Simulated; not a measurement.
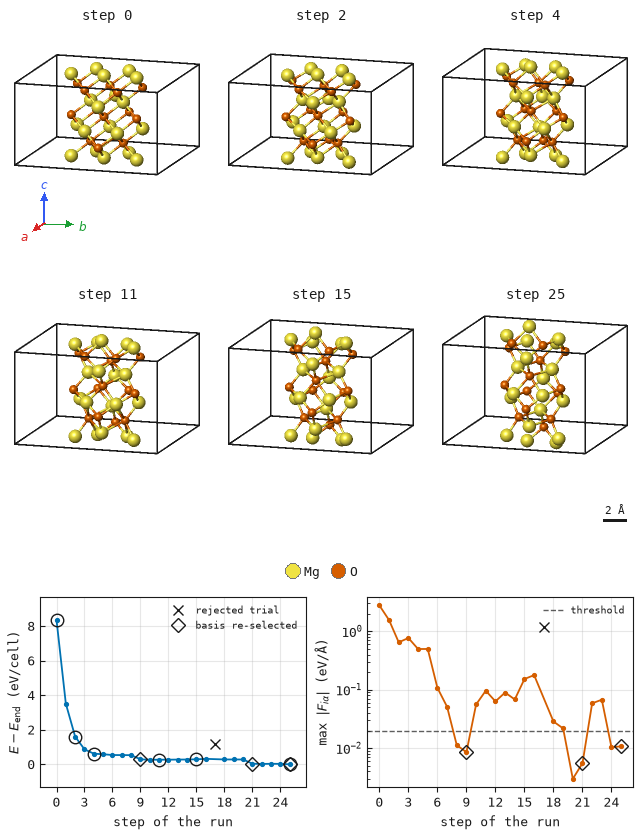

Frames of a relaxation of a wire of composition MgO, marked on the history of the run. A ball-and-stick model of the cell of the calculation, with the vacuum cut short, seen slightly off an axis.

Case: wire along [1 1 1], 28 atoms a period.

These are results of an electronic-structure code, DFT PBEsol, scalar-relativistic, plane waves, PAW, not measurements.

Input
```yaml
crystal:
  lattice:
    - [14.2, 0.0, 0.0]
    - [0.0, 15.3, 0.0]
    - [0.0, 0.0, 7.2993106077]
  atoms:
    - { symbol: Mg, position: [0.5605797186, 0.5, 0.0] }
    - { symbol: Mg, position: [0.4394202814, 0.3052332629, 0.3333333333] }
    - { symbol: Mg, position: [0.4394202814, 0.6947667371, 0.3333333333] }
    - { symbol: Mg, position: [0.3182608441, 0.5, 0.6666666667] }
    - { symbol: O, position: [0.6817391559, 0.5, 0.1666666667] }
    - { symbol: O, position: [0.5605797186, 0.3052332629, 0.5] }
    - { symbol: O, position: [0.5605797186, 0.6947667371, 0.5] }
    - { symbol: O, position: [0.4394202814, 0.5, 0.8333333333] }
    - { symbol: Mg, position: [0.5605797186, 0.3052332629, 0.0] }
    - { symbol: Mg, position: [0.5605797186, 0.6947667371, 0.0] }
    - { symbol: Mg, position: [0.4394202814, 0.5, 0.3333333333] }
    - { symbol: Mg, position: [0.6817391559, 0.5, 0.6666666667] }
    - { symbol: O, position: [0.3182608441, 0.5, 0.1666666667] }
    - { symbol: O, position: [0.5605797186, 0.5, 0.5] }
    - { symbol: O, position: [0.4394202814, 0.3052332629, 0.8333333333] }
    - { symbol: O, position: [0.4394202814, 0.6947667371, 0.8333333333] }
    - { symbol: Mg, position: [0.3788405627, 0.4026166315, 0.0] }
    - { symbol: Mg, position: [0.6211594373, 0.4026166315, 0.3333333333] }
    - { symbol: Mg, position: [0.5, 0.5973833685, 0.6666666667] }
    - { symbol: O, position: [0.5, 0.4026166315, 0.1666666667] }
    - { symbol: O, position: [0.3788405627, 0.5973833685, 0.5] }
    - { symbol: O, position: [0.6211594373, 0.5973833685, 0.8333333333] }
    - { symbol: Mg, position: [0.3788405627, 0.5973833685, 0.0] }
    - { symbol: Mg, position: [0.6211594373, 0.5973833685, 0.3333333333] }
    - { symbol: Mg, position: [0.5, 0.4026166315, 0.6666666667] }
    - { symbol: O, position: [0.5, 0.5973833685, 0.1666666667] }
    - { symbol: O, position: [0.3788405627, 0.4026166315, 0.5] }
    - { symbol: O, position: [0.6211594373, 0.4026166315, 0.8333333333] }
basis:
  ecutwfc: 420
kpoints:
  mp_grid: { grid: [1, 1, 5] }
hamiltonian:
  xc: pbesol
scf:
  occupations: { method: gaussian, width: 0.05 }
output:
  forces: true
  stress: true
  eigenvalues: true
  populations: true
  write_density: true
  write_potential: true
  elf: true
  volumetric_format: npy
relax:
  adjacent_minimum: "off"
  f_tol: 0.02
  max_steps: 45
  cell: { fix: [a, b, alpha, beta, gamma], stress_tol: 0.03 }
```

Run as
```bash
dft run input.yaml --threads 4 --pin off --max-ram 11264MiB --backend cpu --events-out ev --progress --plain --runs-dir out
```

What happens along the run?

Answer. The largest moves relative to the centre of the atoms, 1.39 Å, are those of Mg4 and Mg12. Largest moves by element: Mg 1.39 Å, O 1.32 Å. Along the periodic axis the drawn cell goes c 7.299 → 8.877 Å (+21.6 %). Some distances before and after: Mg11–O14 2.107 → 4.830 Å, Mg19–O21 2.107 → 3.383 Å, Mg17–O20 2.107 → 3.187 Å, Mg17–Mg23 2.980 → 2.652 Å. Near contacts open, among them: Mg11–O14 (2.11 → 4.83 Å), Mg17–O20 (2.11 → 3.19 Å), Mg18–O20 (2.11 → 3.19 Å), Mg19–O21 (2.11 → 3.38 Å). Among the angles between lasting bonds that change: Mg2–O27–Mg4 180.0° → 127.1°, Mg1–O20–Mg2 180.0° → 134.6°, Mg17–O8–Mg19 180.0° → 136.3°. Over 21 accepted moves (25 points after the start) the energy falls by 8.359 eV per cell of the calculation. Largest force component: 2.8 eV/Å at the start, 0.011 eV/Å at the end. The line search rejected the trial step at point 17 of the run, counted from 0. At 3 points the geometry stayed and the basis and grid were re-selected for the new cell (energy shift of 0.245 eV per cell of the calculation at most each time). Cost: 8.7 min on 4 threads of Arm Neoverse V2, on a shared host, peak memory 3.7 GiB. Energy changes below include the shifts from bases selected anew. From step 0 to 2: Mg atoms move most (0.39 Å), energy −6.755 eV per cell of the calculation. From step 2 to 4: Mg atoms move most (0.40 Å), energy −0.987 eV per cell of the calculation. From step 4 to 11: O atoms move most (0.31 Å), energy −0.347 eV per cell of the calculation. From step 11 to 15: O atoms move most (0.46 Å), energy +21.7 meV per cell of the calculation. From step 15 to 25: Mg atoms move most (0.31 Å), energy −0.292 eV per cell of the calculation.

```
step  E − E(0), meV/atom  largest force component, eV/Å                      note
   0                0.00                         2.7712                          
   1             -173.19                         1.5554                          
   2             -241.26                         0.6478                          
   3             -267.52                         0.7675                          
   4             -276.52                         0.4975                          
   5             -277.64                         0.4980                          
   6             -279.29                         0.1076                          
   7             -279.41                         0.0511                          
   8             -279.54                         0.0113                          
   9             -288.14                         0.0085  same geometry, new basis
  10             -289.15                         0.0559                          
  11             -288.91                         0.0962                          
  12             -288.89                         0.0632                          
  13             -288.68                         0.0896                          
  14             -288.55                         0.0681                          
  15             -288.13                         0.1525                          
  16             -287.19                         0.1778                          
  17             -256.92                         1.1697                  rejected
  18             -288.44                         0.0286                          
  19             -288.47                         0.0217                          
  20             -288.49                         0.0030                          
  21             -297.25                         0.0055  same geometry, new basis
  22             -297.68                         0.0586                          
  23             -297.40                         0.0675                          
  24             -297.52                         0.0103                          
  25             -298.55                         0.0108  same geometry, new basis
```
